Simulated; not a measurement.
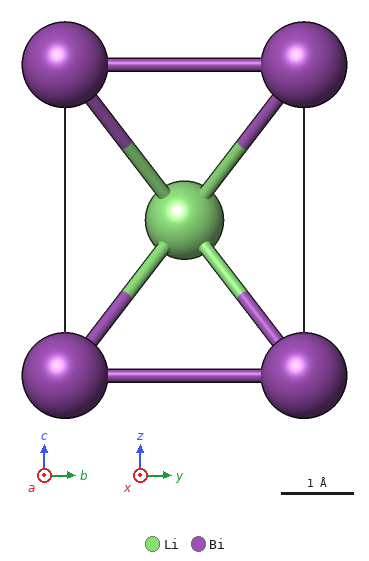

Crystalline LiBi (P4/mmm): the ratio of the cell's length along z to its lengths across, counted as 1 for the reference, is changed at fixed volume (a c/a path), with the atoms kept at their fractional coordinates. x, y and z are the Cartesian axes of the input. The picture shows the reference cell. A ball-and-stick model of the cell of the calculation, seen along the a axis.

These are results of DFT LDA, scalar-relativistic, plane waves, PAW, not measurements. (plane-wave cutoff 420 eV; k-point mesh 16 × 16 × 12; occupations gaussian; smearing width 0.15 eV; no spin polarisation). Energies (free energies at the smearing named) are counted from the cell as listed in its source, which wasn't relaxed.

```xyz
2
Lattice="3.3206 0.0000 0.0000 0.0000 3.3206 0.0000 0.0000 0.0000 4.3198" Properties=species:S:1:pos:R:3 pbc="T T T"
Li    1.6603    1.6603    2.1599
Bi    0.0000    0.0000    0.0000
```

Question: Predict the energy profile (the relative ratio: 0.80, 0.85, 0.92, 0.96, 1.00, 1.05, 1.10, 1.20, 1.30).

Answer:
| axial ratio over its reference value | E − E(ref) (meV/atom) |
| --- | --- |
| 0.80 | 22.5 |
| 0.85 | 17.2 |
| 0.92 | 3.5 |
| 0.96 | −0.4 |
| 1.00 | 0.0 |
| 1.05 | 7.3 |
| 1.10 | 24.2 |
| 1.20 | 93.2 |
| 1.30 | 194.9 |

Of the computed points the lowest is at the relative ratio 0.96, −0.4 meV/atom. The unrelaxed reference is under a pressure of −2.2 GPa. The distortion keeps the space group P4/mmm. At the relative ratio 1.30 the cell of the drawing goes a 3.321 → 3.043 Å, b 3.321 → 3.043 Å, c 4.320 → 5.145 Å.

The computed profile:

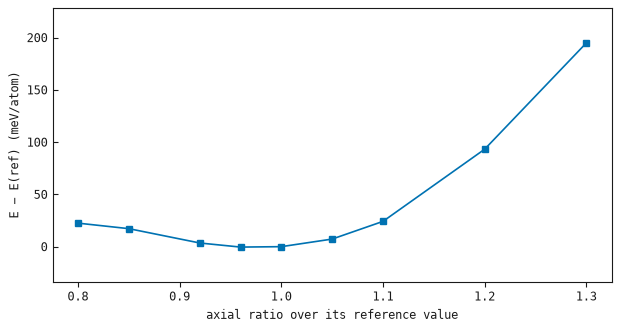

Run times: 9 of the runs behind this (LDA single point; inputs of 2 atoms) took 17 to 19 s of wall time each (median 17 s), on one thread (processor not recorded). The program was a development build.
